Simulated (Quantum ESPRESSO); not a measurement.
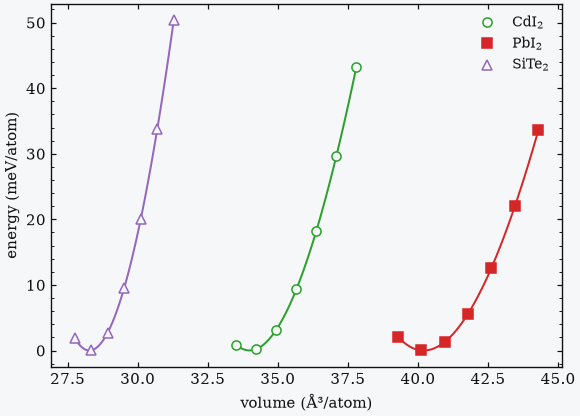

The plot gives the computed energy against volume, with one curve for each compound, for CdI₂, PbI₂ and SiTe₂ (all in space group P-3m1 (No. 164)).

Method: plane-wave DFT, no spin polarisation; energies at scaled volumes of the given cell, shape and fractions fixed, counted from the fit's minimum, third-order Birch-Murnaghan fit (Quantum ESPRESSO 7.5). Level: LDA.

occupations Fermi–Dirac; smearing width 0.05 eV; potentials GBRV 1.5 LDA; wave cutoff 612.3 eV; density cutoff 4898 eV.

Settings that differ: CdI2: k mesh 7×7×4; PbI2: k mesh 7×7×4; SiTe2: k mesh 8×8×4.

Order the curves by fitted equilibrium volume, smallest first.

Answer. SiTe₂ 28.277, CdI₂ 33.992, PbI₂ 40.204 Å³/atom.

Order the curves by fitted bulk modulus, smallest first.

Answer. PbI₂ 31.0, CdI₂ 40.1, SiTe₂ 60.9 GPa.

Note: spin-orbit coupling left out, heavy elements (PbI2); the atomic fractions, and in a volume scan the shape, are frozen while scaling, which makes layered, chain and framework solids too stiff.

The computed values:

CdI₂:
```csv
volume (Å³/atom),energy (meV/atom)
33.52,0.83
34.24,0.22
34.95,3.19
35.66,9.36
36.38,18.30
37.09,29.69
37.80,43.27
```

PbI₂:
```csv
volume (Å³/atom),energy (meV/atom)
39.28,2.14
40.12,0.02
40.95,1.31
41.79,5.61
42.62,12.64
43.46,22.04
44.30,33.57
```

SiTe₂:
```csv
volume (Å³/atom),energy (meV/atom)
27.75,1.97
28.34,0.03
28.93,2.71
29.52,9.53
30.11,20.01
30.70,33.74
31.29,50.38
```

Run times: 3 timed runs behind this (LDA equation of state; inputs of 3 atoms) needed 1.7 to 3.2 min of wall time each, on 2 MPI ranks of Arm Neoverse V2 or Intel Xeon 6975P-C (Granite Rapids). Launch command: `OMP_NUM_THREADS=1 mpirun -n 2 pw.x -nk 2 -in pw.in > pw.out`. The hosts were shared, so the times are rough.
